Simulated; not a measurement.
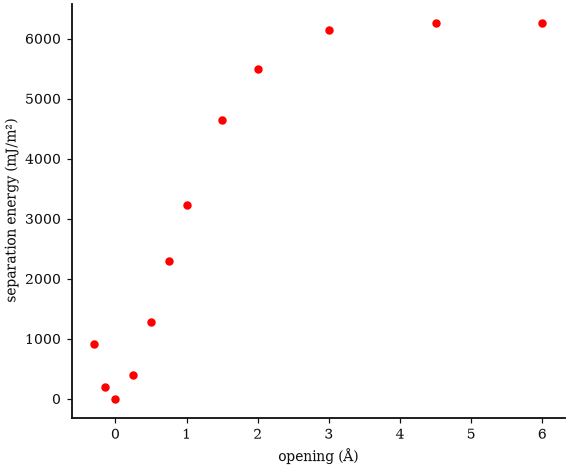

The plot gives the computed separation energy against opening for Ta₂C, space group P-3m1 (No. 164).

Starting cell:
```
CELL_PARAMETERS angstrom
-1.54765 -2.68061 0.00000
1.54765 -2.68061 0.00000
0.00000 0.00000 9.84216
ATOMIC_POSITIONS crystal
Ta 0.66667 0.66667 0.87644
Ta 0.66667 0.66667 0.37644
Ta 0.33333 0.33333 0.12356
Ta 0.33333 0.33333 0.62356
C 0.00000 0.00000 0.75000
C 0.00000 0.00000 0.25000
```

Calculation: rigid opening of a crystal across a plane by lengthening cell vector c along the normal, one cut a cell, unrelaxed, by plane-wave density functional theory with PAW datasets, free energies less that of the undisturbed cell; scalar-relativistic. Level: PBEsol, no spin polarisation.

wave cutoff 420 eV; k mesh 17×17×5; occupations Gaussian; smearing width 0.15 eV; k shift (0, 0, 0) (mesh steps); start relaxed; height of the cut 0 (fraction of cell vector c).

From this curve and the settings, what does the calculation give for the traction at the same points?

The traction goes from −66 GPa at opening −0.30 Å to 0 GPa at 6.00 Å, not monotonically, with a high of 40 GPa at 0.75 Å.

```
opening (Å)  traction (GPa)
      -0.30             -66
      -0.15             -29
       0.00               0
       0.25              28
       0.50              40
       0.75              40
       1.00              35
       1.50              22
       2.00              12
       3.00               3
       4.50               0
       6.00               0
```

Cost: 12 of the runs behind this (PBEsol single point; inputs of 6 atoms) took 8.8 to 20 s of wall time each (median 13 s), on 2 threads of Intel Xeon Platinum 8259CL (Skylake/Cascade Lake). Launch command: `dft run input.yaml --threads 2 --pin off --max-ram 5120MiB --backend cpu --events-out ev --progress --plain --runs-dir out`. The hosts were shared, and the program was a development build.
